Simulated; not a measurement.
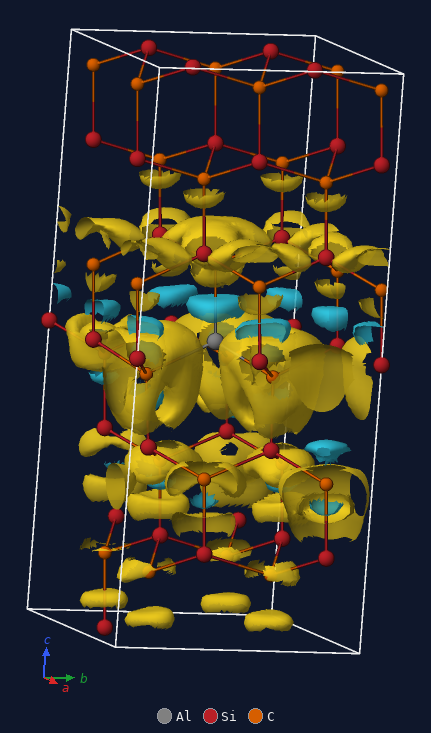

Figure. Al on a silicon site in SiC (48-site supercell, charge −1 at the neutral defect's positions). Change of density from the neutral defect, for each electron added, positive where density is gained: yellow surfaces at +0.005 and cyan ones at −0.005 1/Å³, in the supercell (defect at the centre) seen slightly off an axis (the regions close to the nuclei are left out). Cores are masked to 0.8 Å (Al), 0.8 Å (Si) and 0.6 Å (C).

Host space group Cmc2_1; k mesh 2×2×2, Gaussian smearing of 0.05 eV; spin-polarised; the charge is compensated by a uniform background, with no correction for the cell's size. Periodic copies of the defect are only 6.2 Å apart, so its states may overlap. The defect started at one place with small seeded moments; other sites and spin states weren't tried.

Method: DFT PBE, scalar-relativistic, plane waves, PAW.

Core electrons are frozen (PAW), so the fields are smoothed inside the atomic spheres.

Question: Where does the charge come from or go?

Answer: The map is the change of the whole density, so it holds the host's screening as well as the carrier: about 20 % of it stands above the even share that like atoms far from the site hold, and about 30 % lies on the five atoms within 2.0 Å of the site, out of 48. The largest shares are on three C atoms 2.0 Å from the site (30 % together).
- Shares are sums over atomic cells sized by the Bader volumes.
- Neither charge state keeps a moment in this calculation; in the one with an odd electron count both spins share partly filled bands, which isn't shown to be the ground state.
- The neutral cell has no gap at its Fermi level: its highest electrons sit in a partly filled band, so moments needn't be whole; PBE's narrow gaps, its spreading of carriers and the small cell can add to this.

Run times: 4 timed runs behind this (inputs of 48 atoms) took 6.5 s to 3.6 min of wall time each, on 4 threads of Arm Neoverse V1. Launch command: `dft run input.yaml --threads 4 --pin off --max-ram 10240MiB --backend cpu --events-out ev --progress --plain --runs-dir out`. The machines were shared with other jobs. The program was a development build.
